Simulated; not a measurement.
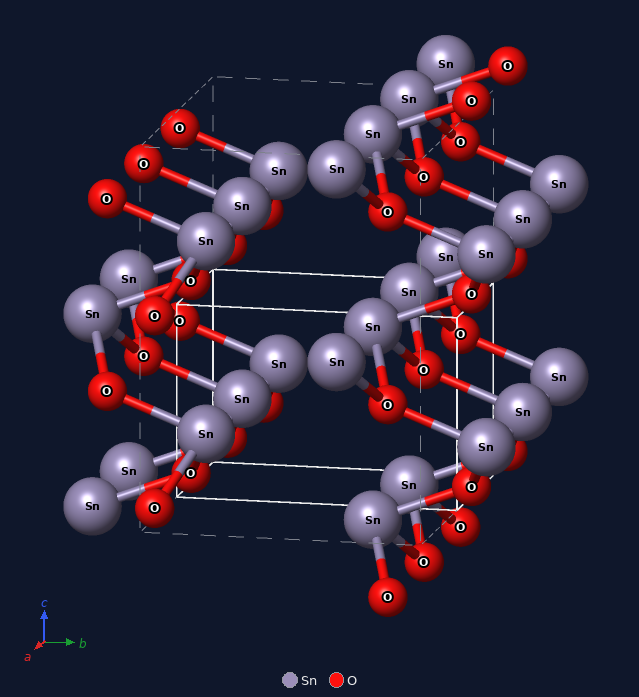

Crystal structure, ball-and-stick style, seen slightly off an axis. The structure is repeated 2×1×2 times; solid lines mark one conventional unit cell. Neighbours across the faces are drawn wherever a bond reaches them.

SnO, space group Pmn2_1 (No. 31), a = 3.35 Å, b = 5.71 Å, c = 3.92 Å, α = 90.00°, β = 90.00°, γ = 90.00°.

Run with DFT, PBE-D3(BJ), plane waves, PAW and these settings: an energy cutoff of 420 eV, an 8×4×6 k-point grid, Fermi-Dirac smearing of 0.02 eV, no spin polarisation.

What is the electronic character?

Answer. A semiconductor at this level, with a gap of 1.31 eV, indirect; the smallest direct gap is 1.91 eV.

Starting structure: a structure listed in the Materials Project. It is drawn as it came out of a relaxation with the program, DFT, PBE-D3(BJ), plane waves, PAW.

Cost: the PBE-D3(BJ) relaxation behind this (4 atoms in its input) took 68 s (wall time) on 2 threads of Arm Neoverse V2, with a peak memory of 0.44 GiB. The host was shared with other jobs. The program was a development build.
